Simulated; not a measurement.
Consider TaNi3.

Space group Pmmn; not relaxed (largest force 0.8 eV/Å); spin-polarised.

```
CELL_PARAMETERS angstrom
4.25000 0.00000 0.00000
0.00000 5.11400 0.00000
0.00000 0.00000 4.54200
ATOMIC_POSITIONS crystal
Ta 0.00000 0.00000 0.34500
Ta 0.50000 0.50000 0.65500
Ni 0.50000 0.00000 0.65500
Ni 0.00000 0.50000 0.34500
Ni 0.00000 0.25000 0.84500
Ni 0.00000 0.75000 0.84500
Ni 0.50000 0.75000 0.15500
Ni 0.50000 0.25000 0.15500
```

Theory: DFT PBE, scalar-relativistic, plane waves, PAW.

What will a map of ρ − Σ ρ(atoms) show?

Answer. Ni–Ta (2.55 Å): Δρ is +0.03 e/Å³ at the midpoint.
- Ni–Ni (2.55 Å): Δρ is +0.011 e/Å³ at the midpoint.
- Over the whole cell, outside the masked cores, the largest gain lies at the edge of the masked core of Ni, and the largest loss lies at the edge of the masked core of Ta.
- The rearranged charge, half the integral of |Δρ|, is about 0.15 e an atom.
- Bader charges: Ta +1.24 and Ni −0.41 e. Among metals such charges hang on how the charge between the atoms is shared out.

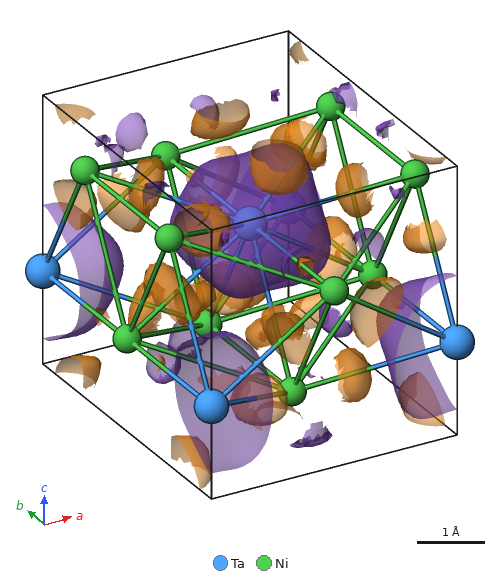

Computed deformation density: orange surfaces at +0.03 and purple ones at −0.03 e/Å³, in the conventional cell seen at an oblique angle (the regions close to the nuclei are left out).

Cores are masked to 1.0 Å (Ta) and 0.8 Å (Ni).

In a PAW calculation such maps are meaningful between the atoms, not at the nuclei.

The run took 110 s on 2 threads of AMD EPYC 9R14 (Zen 4), on a shared host, peak memory 1.6 GiB.
